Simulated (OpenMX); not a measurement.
WC

```xyz
8
Lattice="3.1009 1.7903 -2.5319 0.0000 3.5806 2.5319 3.1009 -1.7903 2.5319" Properties=species:S:1:pos:R:3 pbc="T T T"
W     0.0000    0.0000    0.0000
W     1.5505    0.8952    2.5319
W     1.5505    2.6855    0.0000
W     3.1009    0.0000    0.0000
C     0.0000    1.7903    1.2659
C     1.5505   -0.8952    1.2659
C     1.5505    0.8952   -1.2659
C     3.1009    1.7903    1.2659
```

Space group Fm-3m; a cell that goes back to a database of computed crystals (as listed there, or changed since), not necessarily the ambient phase; computed pressure about −7 GPa in this cell.

The calculation used Kohn-Sham DFT of a periodic cell, PBE with D3, OpenMX 2013 PBE set in OpenMX 3.8.5.

### What will maps of the valence pseudo-density show?

W–C (2.19 Å): the density is about 0.61 e/Å³ at the midpoint.

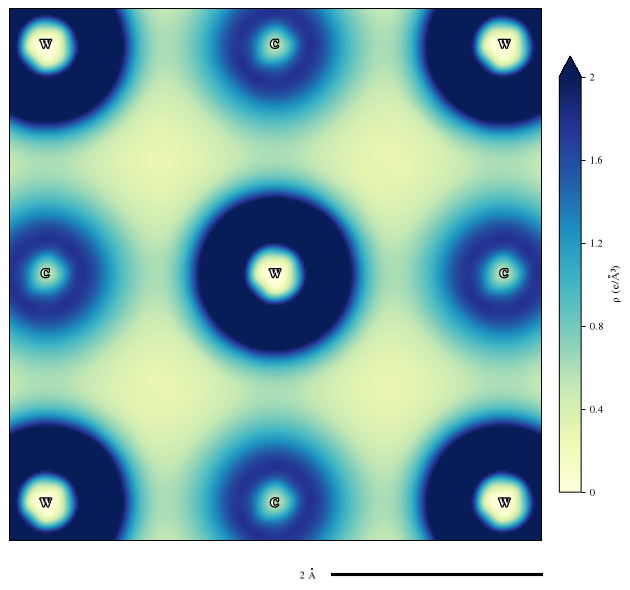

Computed valence pseudo-density on the (010) plane of the conventional cell. 

In a pseudopotential calculation such maps are meaningful between the atoms, not at the nuclei.

Timing: the PBE+D3 single point behind this (2 atoms in its input) took 4 min (wall time) on one thread of AMD EPYC 7R43 (Zen 3). The host was shared with other jobs, which can slow a run.
